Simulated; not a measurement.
# Run report: Ru, geometry relaxation (part 1 of 2)

System: Ru (slab, 4 atoms in the cell).
Method: DFT LDA, scalar-relativistic, plane waves, PAW, PAW set soft_1, no spin polarisation.

The structure derives from an entry of the Crystallography Open Database. The input holds or restrains some coordinates. Figures and captions count atoms from 1; the log counts them from 0 in places.

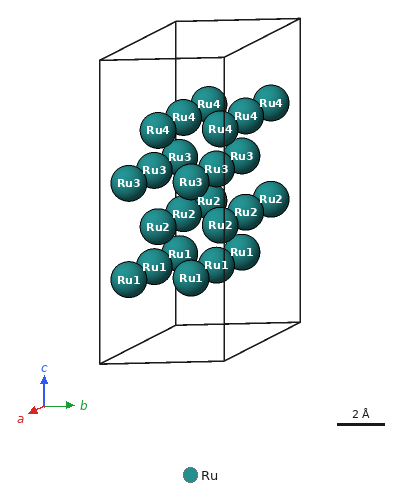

Fig. 1: The input geometry (spheres-only view of the 3 × 2 repeat of the cell, with the vacuum cut short, seen slightly off an axis; atoms are numbered from 1 in the order of the input). An atom can appear more than once, as a periodic image.

**Key numbers**

- outcome: converged under the restraints of the input
- electrons treated: 64
- free energy: −23030.8270 eV
- work function, top face: 5.43 eV
- work function, bottom face: 5.46 eV
- Fermi energy: 6.902 eV
- gap on the k-point mesh: none (metallic)
- final volume: 125.96 Å³
- work function (upper face): 5.43 eV
- largest force (length of the vector) at the end, held atoms and coordinates included: 0.685 eV/Å
- hardware: 1 thread of Arm Neoverse N1, 24 GiB of memory available, shared host
- wall time: 70 s
- peak memory: 0.34 GiB

The program warns: the PAW datasets were made with another functional; the exchange-correlation potential is rough where the density is thin.

**Input**
```yaml
crystal:
  lattice:
    - [2.6740588489, 0.0, 0.0]
    - [-1.3370294244, 2.3158028943, 0.0]
    - [0.0, 0.0, 20.3401414773]
  atoms:
    - { symbol: Ru, position: [0.6666666667, 0.3333333333, 0.3441470654] }
    - { symbol: Ru, position: [0.3333333333, 0.6666666667, 0.4480490218] }
    - { symbol: Ru, position: [0.6666666667, 0.3333333333, 0.5519509782] }
    - { symbol: Ru, position: [0.3333333333, 0.6666666667, 0.6558529346] }
basis:
  ecutwfc: 420
kpoints:
  mp_grid: { grid: [12, 12, 1] }
hamiltonian:
  xc: lda
  pseudopotentials: { kind: paw, paw: { folder: soft_1 } }
scf:
  occupations: { method: gaussian, width: 0.1 }
output:
  forces: true
  eigenvalues: true
  write_density: true
  write_potential: true
  elf: true
  volumetric_format: npy
relax:
  adjacent_minimum: "off"
  f_tol: 0.03
  max_steps: 50
  constraints: [{ sites: [0, 1] }]
efield:
  axis: 3
  dipole_correction: true
  ramp_width: 0.04
```

Run as:
```bash
dft run input.yaml --threads 1 --pin off --max-ram 3072MiB --backend cpu --events-out ev --progress --plain --runs-dir out
```

**Output**
```
Warning: [file] the record states the generating functional pbe (its physics header spells it `PBE`), which answers neither for hamiltonian.xc's functional nor for the lda family's — results may be inconsistent (PPs are generated against a specific XC)
Engine: dft, aarch64-unknown-linux-gnu
Pseudopotentials: kind: paw
Pseudopotential: Ru, paw, valence charge 16, recommended cutoff 420 eV (normal), [file]
Functional definition: SPW92
  exchange = slater_x
  correlation = pw_c
Crystal: 4 atoms, lattice volume = 125.958 Å³
Basis set: ecut = 420 eV, 2509 PW (Γ)
Bands: 39, of which v1, the nominal top of the filled ones, is band 32 counted from 1 (31 counted from 0)
Symmetry: 6 space group operations
k-points: 19 of 144 (time reversal used)
Non-local potential: Ru, projectors of the file, l = 0: 3, l = 1: 2, l = 2: 2, l = 3: 1
PAW form: soft (Blöchl's): semilocal exchange-correlation on the pseudo side does not see the compensation charge
PAW frozen core: Ru, regenerated for the run's functional, and the local potential with it (the file was generated under x = pbe(κ = 0.804, μ = 0.2195149727645171), c = pbe(β = 0.06672455060314922))
PAW one-centre angular grid: Ru, 590 points (default); XC on 64 Gauss nodes
Initial density: superposition of atomic densities (neutral atoms: chi_scale 0, normalization atom)
Initial wavefunctions: pseudopotential atomic-orbital guess
Functional: x = slater, c = lda
SCF iter   1: F=—  HF=-23033.915191 eV  |F-HF|=—  |Δ(HF+E_count)|=         —  Δρ=8.23e-2  dr2=1.12e1  ethr=3.10e-3  p=0.000 e·Å  D=9.23e-14 V/Å  ΔV_dip=-0.00 eV  dr2_dipole=1.34e-6  V_vac-E_F(+/−)=6.20/6.20 eV  ⟨swp⟩=7.9  Hψ=3390  notcnv=0
efield: sawtooth ramp at fractional position 0.9800 (placed from the atoms, in the widest stretch of the axis that holds none; the zero of the levels goes with the place), width 0.0400; the density the first Hamiltonian is built on has a dipole p = 0.000 e·Å; the dipole correction subtracts the counter field D = 9.23e-14 V/Å, which shifts the + side's vacuum level by -0.00 eV against the − side's; the planar-averaged density in the ramp window peaks in size at 1.1e-5 e/Å³
preconditioner: auto → LDOS  [metal: Δε(μ)=0.056 eV  Ē_g=5.377 eV  σ=0.100 eV  W_gap=0.30  n_scr=14 (ndim 8)  ℏωp=18.7 eV  f_vac=0.510  D(μ)=3.12/eV (n_scr^D=12)  β→1.0]
SCF iter   2: F=—  HF=-23034.480848 eV  |F-HF|=—  |Δ(HF+E_count)|=   5.66e-1  Δρ=8.78e-2  dr2=1.35e1  ethr=3.10e-3  p=-0.000 e·Å  D=-8.36e-5 V/Å  ΔV_dip=0.00 eV  dr2_dipole=3.95e-5  V_vac-E_F(+/−)=5.44/5.44 eV  ⟨swp⟩=4.0  Hψ=2099  notcnv=0  defer=25
SCF iter   3: F=—  HF=-23030.818439 eV  |F-HF|=—  |Δ(HF+E_count)|=    3.66e0  Δρ=7.61e-3  dr2=5.02e-2  ethr=3.10e-3  p=-0.000 e·Å  D=-3.68e-5 V/Å  ΔV_dip=0.00 eV  dr2_dipole=3.97e-6  V_vac-E_F(+/−)=5.68/5.68 eV  ⟨swp⟩=3.0  Hψ=2012  notcnv=0  defer=18
SCF iter   4: F=—  HF=-23030.805751 eV  |F-HF|=—  |Δ(HF+E_count)|=   1.27e-2  Δρ=3.01e-3  dr2=2.34e-2  ethr=7.84e-5  p=-0.000 e·Å  D=-1.37e-5 V/Å  ΔV_dip=0.00 eV  dr2_dipole=2.90e-7  V_vac-E_F(+/−)=5.56/5.56 eV  ⟨swp⟩=2.9  Hψ=1742  notcnv=0  defer=18
SCF iter   5: F=—  HF=-23030.800463 eV  |F-HF|=—  |Δ(HF+E_count)|=   5.29e-3  Δρ=7.47e-4  dr2=6.04e-4  ethr=3.65e-5  p=-0.000 e·Å  D=-8.22e-6 V/Å  ΔV_dip=0.00 eV  dr2_dipole=3.17e-8  V_vac-E_F(+/−)=5.53/5.53 eV  ⟨swp⟩=2.2  Hψ=1075  notcnv=0  defer=18
SCF iter   6: F=—  HF=-23030.800601 eV  |F-HF|=—  |Δ(HF+E_count)|=   1.38e-4  Δρ=2.79e-4  dr2=1.33e-4  ethr=9.44e-7  p=-0.000 e·Å  D=-3.53e-6 V/Å  ΔV_dip=0.00 eV  dr2_dipole=3.42e-9  V_vac-E_F(+/−)=5.51/5.51 eV  ⟨swp⟩=3.3  Hψ=1498  notcnv=0  defer=18
SCF iter   7: F=-23030.800623 eV  HF=-23030.800627 eV  |F-HF|=4.44e-6  |Δ(HF+E_count)|=   2.63e-5  Δρ=7.03e-5  dr2=1.11e-5  ethr=3.52e-8  p=-0.000 e·Å  D=-1.09e-6 V/Å  ΔV_dip=0.00 eV  dr2_dipole=1.24e-11  V_vac-E_F(+/−)=5.49/5.49 eV  ⟨swp⟩=19.7  Hψ=8391  notcnv=0
SCF 1 converged in 7 iterations: F = -23030.800623 eV  dr2 = 1.11e-5
  greatest PAW one-centre occupation: 1.000 electrons in one spin orbital (limit 2), on the Ru atom at site 1 (counted from 0), in its partial waves of l = 0
relax step   1: F+E_penalty+E_count = -23030.80062298 eV  Δ(F+E_penalty+E_count) = +0.000e0 eV  max|allowed force component| = 7.246e-1 eV/Å  Δτ_max = 0.0000 Å  (7 SCF iters, dr2 threshold 2.25e-5 eV, accepted)
Initial density: handed on by an earlier stage of this run
Initial wavefunctions: those handed on with the density
iter 1 solved again at ethr=1.25e-3 eV; its pass at ethr=3.10e-3 eV (dr2=8.01e-1 eV) is discarded
SCF iter   1: F=—  HF=-23030.847737 eV  |F-HF|=—  |Δ(HF+E_count)|=         —  Δρ=1.09e-2  dr2=8.19e-1  ethr=1.25e-3  p=-0.000 e·Å  D=-7.35e-6 V/Å  ΔV_dip=0.00 eV  dr2_dipole=3.00e-1  V_vac-E_F(+/−)=5.47/5.47 eV  ⟨swp⟩=1.5  Hψ=2912  notcnv=0  defer=10
efield: sawtooth ramp at fractional position 0.9800 (handed on by an earlier solve), width 0.0400; the density the first Hamiltonian is built on has a dipole p = -0.000 e·Å; the dipole correction subtracts the counter field D = -7.35e-6 V/Å, which shifts the + side's vacuum level by +0.00 eV against the − side's; the planar-averaged density in the ramp window peaks in size at 9.7e-6 e/Å³
preconditioner: auto → LDOS  [metal: Δε(μ)=0.048 eV  Ē_g=5.050 eV  σ=0.100 eV  W_gap=0.27  n_scr=14 (ndim 8)  ℏωp=18.7 eV  f_vac=0.516  D(μ)=4.60/eV (n_scr^D=16)  β→1.0]
SCF iter   2: F=—  HF=-23030.825939 eV  |F-HF|=—  |Δ(HF+E_count)|=   2.18e-2  Δρ=3.97e-3  dr2=5.62e-2  ethr=1.25e-3  p=-0.000 e·Å  D=-9.91e-5 V/Å  ΔV_dip=0.00 eV  dr2_dipole=1.50e-2  V_vac-E_F(+/−)=5.46/5.46 eV  ⟨swp⟩=2.1  Hψ=1042  notcnv=0  defer=10
SCF iter   3: F=—  HF=-23030.826237 eV  |F-HF|=—  |Δ(HF+E_count)|=   2.99e-4  Δρ=4.07e-3  dr2=4.36e-2  ethr=8.78e-5  p=0.002 e·Å  D=2.74e-3 V/Å  ΔV_dip=-0.06 eV  dr2_dipole=2.64e-3  V_vac-E_F(+/−)=5.40/5.45 eV  ⟨swp⟩=2.8  Hψ=1554  notcnv=0  defer=12
SCF iter   4: F=—  HF=-23030.816217 eV  |F-HF|=—  |Δ(HF+E_count)|=   1.00e-2  Δρ=4.65e-4  dr2=5.02e-4  ethr=6.81e-5  p=0.002 e·Å  D=2.16e-3 V/Å  ΔV_dip=-0.04 eV  dr2_dipole=5.26e-7  V_vac-E_F(+/−)=5.41/5.45 eV  ⟨swp⟩=2.4  Hψ=1226  notcnv=0  defer=12
SCF iter   5: F=—  HF=-23030.816194 eV  |F-HF|=—  |Δ(HF+E_count)|=   2.34e-5  Δρ=1.42e-4  dr2=4.25e-5  ethr=7.84e-7  p=0.002 e·Å  D=2.19e-3 V/Å  ΔV_dip=-0.04 eV  dr2_dipole=2.07e-7  V_vac-E_F(+/−)=5.41/5.45 eV  ⟨swp⟩=2.6  Hψ=1380  notcnv=0  defer=21
SCF iter   6: F=-23030.816199 eV  HF=-23030.816202 eV  |F-HF|=2.56e-6  |Δ(HF+E_count)|=   7.91e-6  Δρ=5.28e-5  dr2=6.92e-6  ethr=5.13e-8  p=0.002 e·Å  D=2.30e-3 V/Å  ΔV_dip=-0.05 eV  dr2_dipole=1.09e-6  V_vac-E_F(+/−)=5.40/5.45 eV  ⟨swp⟩=20.2  Hψ=8042  notcnv=0
SCF 2 converged in 6 iterations: F = -23030.816199 eV  dr2 = 6.92e-6
  greatest PAW one-centre occupation: 1.000 electrons in one spin orbital (limit 2), on the Ru atom at site 2 (counted from 0), in its partial waves of l = 0
relax step   2: F+E_penalty+E_count = -23030.81619934 eV  Δ(F+E_penalty+E_count) = -1.558e-2 eV  max|allowed force component| = 4.821e-1 eV/Å  Δτ_max = 0.1295 Å  (6 SCF iters, dr2 threshold 3.28e-5 eV, accepted)
SCF iter   1: F=—  HF=-23030.832820 eV  |F-HF|=—  |Δ(HF+E_count)|=         —  Δρ=4.45e-3  dr2=1.07e-1  ethr=2.18e-3  p=0.002 e·Å  D=2.30e-3 V/Å  ΔV_dip=-0.05 eV  dr2_dipole=3.05e-2  V_vac-E_F(+/−)=5.41/5.45 eV  ⟨swp⟩=3.6  Hψ=1582  notcnv=0  defer=23
efield: sawtooth ramp at fractional position 0.9800 (handed on by an earlier solve), width 0.0400; the density the first Hamiltonian is built on has a dipole p = 0.002 e·Å; the dipole correction subtracts the counter field D = 2.30e-3 V/Å, which shifts the + side's vacuum level by -0.05 eV against the − side's; the planar-averaged density in the ramp window peaks in size at 1.2e-5 e/Å³
preconditioner: auto → LDOS  [metal: Δε(μ)=0.026 eV  Ē_g=4.999 eV  σ=0.100 eV  W_gap=0.14  n_scr=14 (ndim 8)  ℏωp=18.7 eV  f_vac=0.517  D(μ)=4.29/eV (n_scr^D=16)  β→1.0]
SCF iter   2: F=—  HF=-23030.828900 eV  |F-HF|=—  |Δ(HF+E_count)|=   3.92e-3  Δρ=1.85e-3  dr2=1.67e-2  ethr=1.68e-4  p=0.002 e·Å  D=3.02e-3 V/Å  ΔV_dip=-0.06 eV  dr2_dipole=6.07e-3  V_vac-E_F(+/−)=5.40/5.46 eV  ⟨swp⟩=2.1  Hψ=1090  notcnv=0  defer=23
SCF iter   3: F=—  HF=-23030.828662 eV  |F-HF|=—  |Δ(HF+E_count)|=   2.38e-4  Δρ=1.78e-3  dr2=7.83e-3  ethr=2.61e-5  p=0.001 e·Å  D=1.25e-3 V/Å  ΔV_dip=-0.03 eV  dr2_dipole=6.76e-4  V_vac-E_F(+/−)=5.43/5.46 eV  ⟨swp⟩=3.4  Hψ=1489  notcnv=0  defer=23
SCF iter   4: F=—  HF=-23030.826972 eV  |F-HF|=—  |Δ(HF+E_count)|=   1.69e-3  Δρ=2.36e-4  dr2=1.47e-4  ethr=1.22e-5  p=0.001 e·Å  D=1.66e-3 V/Å  ΔV_dip=-0.03 eV  dr2_dipole=6.86e-6  V_vac-E_F(+/−)=5.43/5.46 eV  ⟨swp⟩=2.3  Hψ=1097  notcnv=0  defer=23
SCF iter   5: F=-23030.826970 eV  HF=-23030.826978 eV  |F-HF|=8.35e-6  |Δ(HF+E_count)|=   6.52e-6  Δρ=7.30e-5  dr2=1.19e-5  ethr=2.27e-8  p=0.001 e·Å  D=1.64e-3 V/Å  ΔV_dip=-0.03 eV  dr2_dipole=2.71e-6  V_vac-E_F(+/−)=5.42/5.46 eV  ⟨swp⟩=19.5  Hψ=8596  notcnv=0
SCF 3 converged in 5 iterations: F = -23030.826970 eV  dr2 = 1.19e-5
relax step   3: F+E_penalty+E_count = -23030.82696988 eV  Δ(F+E_penalty+E_count) = -1.077e-2 eV  max|allowed force component| = 2.001e-2 eV/Å  Δτ_max = 0.0515 Å  (5 SCF iters, dr2 threshold 1.45e-5 eV, accepted)
iter 1 solved again at ethr=1.85e-8 eV; its pass at ethr=3.10e-3 eV (dr2=1.19e-5 eV) is discarded
SCF iter   1: F=—  HF=-23030.826978 eV  |F-HF|=—  |Δ(HF+E_count)|=         —  Δρ=7.30e-5  dr2=1.19e-5  ethr=1.85e-8  p=0.001 e·Å  D=1.64e-3 V/Å  ΔV_dip=-0.03 eV  dr2_dipole=2.71e-6  V_vac-E_F(+/−)=5.42/5.46 eV  ⟨swp⟩=1.0  Hψ=1938  notcnv=0
efield: sawtooth ramp at fractional position 0.9800 (handed on by an earlier solve), width 0.0400; the density the first Hamiltonian is built on has a dipole p = 0.001 e·Å; the dipole correction subtracts the counter field D = 1.64e-3 V/Å, which shifts the + side's vacuum level by -0.03 eV against the − side's; the planar-averaged density in the ramp window peaks in size at 1.2e-5 e/Å³
preconditioner: auto → LDOS  [metal: Δε(μ)=0.026 eV  Ē_g=4.996 eV  σ=0.100 eV  W_gap=0.14  n_scr=14 (ndim 8)  ℏωp=18.7 eV  f_vac=0.517  D(μ)=4.37/eV (n_scr^D=16)  β→1.0]
SCF iter   2: F=—  HF=-23030.826982 eV  |F-HF|=—  |Δ(HF+E_count)|=   3.38e-6  Δρ=5.73e-5  dr2=5.74e-6  ethr=1.85e-8  p=0.001 e·Å  D=1.52e-3 V/Å  ΔV_dip=-0.03 eV  dr2_dipole=1.58e-9  V_vac-E_F(+/−)=5.43/5.46 eV  ⟨swp⟩=2.7  Hψ=1487  notcnv=0
SCF iter   3: F=—  HF=-23030.826981 eV  |F-HF|=—  |Δ(HF+E_count)|=   1.09e-6  Δρ=1.61e-5  dr2=9.33e-7  ethr=8.97e-9  p=0.001 e·Å  D=1.52e-3 V/Å  ΔV_dip=-0.03 eV  dr2_dipole=9.39e-8  V_vac-E_F(+/−)=5.43/5.46 eV  ⟨swp⟩=2.8  Hψ=1507  notcnv=0
SCF iter   4: F=-23030.826980 eV  HF=-23030.826980 eV  |F-HF|=8.35e-8  |Δ(HF+E_count)|=   9.09e-8  Δρ=5.48e-6  dr2=8.33e-8  ethr=1.56e-10  p=0.001 e·Å  D=1.50e-3 V/Å  ΔV_dip=-0.03 eV  dr2_dipole=2.09e-8  V_vac-E_F(+/−)=5.43/5.46 eV  ⟨swp⟩=11.3  Hψ=6581  notcnv=0
SCF 4 converged in 4 iterations: F = -23030.826980 eV  dr2 = 8.33e-8
relax step   4: F+E_penalty+E_count = -23030.82698035 eV  Δ(F+E_penalty+E_count) = -1.047e-5 eV  max|allowed force component| = 2.048e-2 eV/Å  Δτ_max = 0.0000 Å  (4 SCF iters, accepted)
```

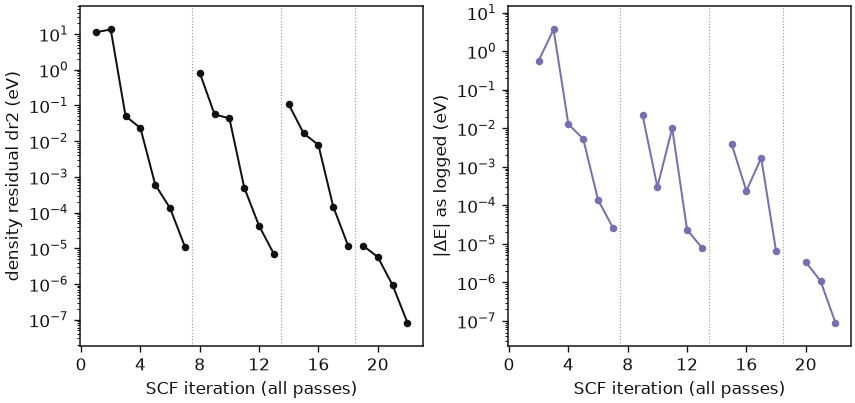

Fig. 2: Convergence of the self-consistent field: density residual dr2 and size of the energy change against the SCF iteration. The dotted lines part the SCF passes of the relaxation: geometry steps, rejected trials and re-solves on a re-selected basis. The passes take 7, 6, 5 and 4 iterations.

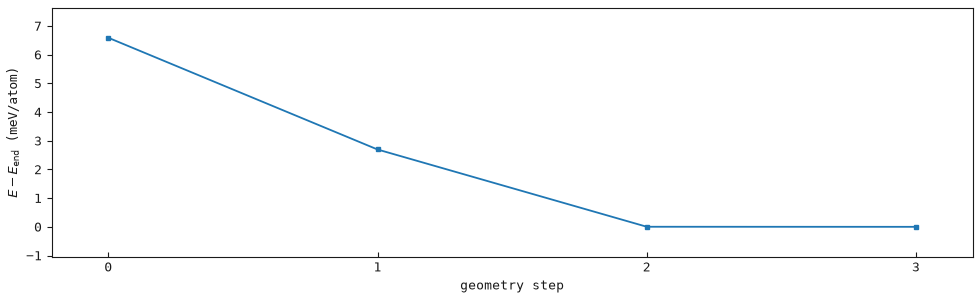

Fig. 3: Progress of the restrained relaxation, step by step (the first geometry is step 0 here and step 1 in the log).
